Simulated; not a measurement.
```
Ti O
1.0
     4.98909    0.00000    0.00000
    -2.49454    4.32068    0.00000
     0.00000    0.00000    2.87331
Ti O
3 3
Direct
  0.00000 0.00000 0.00000
  0.33333 0.66667 0.50000
  0.66667 0.33333 0.50000
  0.00000 0.39444 0.00000
  0.39444 0.00000 0.00000
  0.60556 0.60556 0.00000
```

Space group P-62m; a cell that goes back to a database of computed crystals (as listed there, or changed since), not necessarily the ambient phase; computed pressure about −6 GPa in this cell.

Computed with Kohn-Sham DFT of a periodic cell, PBEsol, built-in PAW.

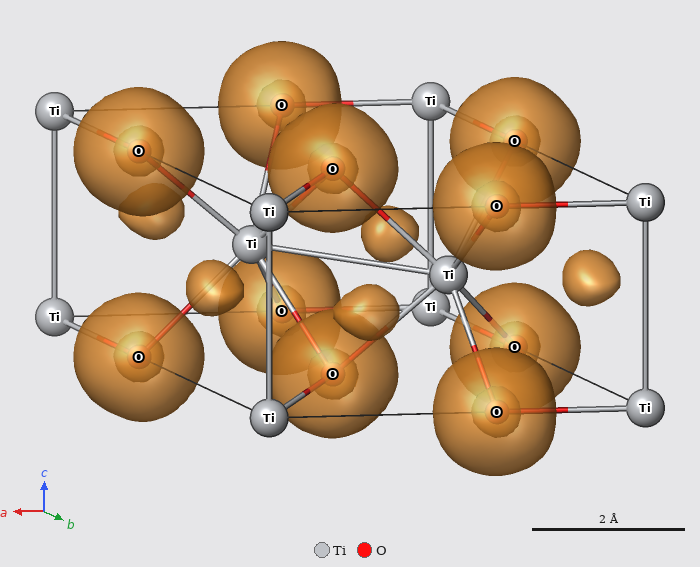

TiO. Isosurface of the ELF at 0.65 (orange), seen at an oblique angle. Core shells and regions of very low density are left out. Sticks mark near contacts.

In a PAW calculation such maps are meaningful between the atoms, not at the nuclei.

Question: Where are the electrons localised?

Answer: At this value the surface marks out three regions wrapped around O (the valence shell of each) and three pockets between the atoms, centred on no nucleus (multi-centre or interstitial), counted in one cell of 6 atoms. Regions shared between cells count once.

Values along some short contacts:
Ti–O (1.97 Å): the ELF peaks at about 0.85 in the valence shell of O, 0.6 Å from its nucleus, and is about 0.20 at the midpoint; no shared electron pair shows on this line. Ti–Ti (2.87 Å): the ELF is about 0.35 at the midpoint.

Question: Metal or insulator at this level of theory?

Answer: It has no gap at the Fermi level in this calculation; for some compounds with open d or f shells that is a failure of the functional, or of the magnetic order tried, and not a property.

Run time: a run of the PBEsol band structure behind this (6 atoms in its input) took 19 s of wall time on one thread of Intel Xeon at 2.3 GHz, with a peak memory of 0.49 GiB. Command: `dft run input.yaml --threads 1 --pin off --max-ram 3584MiB --backend cpu --events-out ev --progress --plain --runs-dir out`. The host was shared, and the program was a development build.
